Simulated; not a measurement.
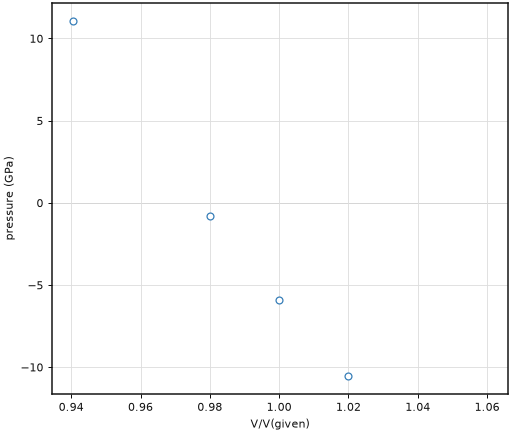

The figure shows the pressure against V/V(given) for TaRu, space group Pm-3m (No. 221).

Cell as given: a = 3.179 Å, b = 3.179 Å, c = 3.179 Å, α = 90.00°, β = 90.00°, γ = 90.00°; 2 atoms.

Computed with an electronic-structure code: periodic Kohn-Sham DFT of a crystal at fixed atoms, scaled to the stated factor times the given cell; pressure positive in compression. Level: r2SCAN.

method frozen-core PAW; relativity scalar; k mesh 11×11×11; occupations Fermi–Dirac; smearing width 0.03 eV; wave cutoff 500 eV; PAW set soft_2.

V(given) is 16.06 Å³/atom.

The point at V/V(given) 1.060 is left out of the plot. What does the calculation give there?

```
V/V(given)  pressure (GPa)
     1.060           -18.4
```

Note: PAW files made with PBE; no spin-orbit coupling on heavy atoms.

Timing: 5 timed runs behind this (inputs of 2 atoms) took 7.7 to 41 s of wall time each (median 9.3 s), on one thread (processor not recorded). The program was a development build.
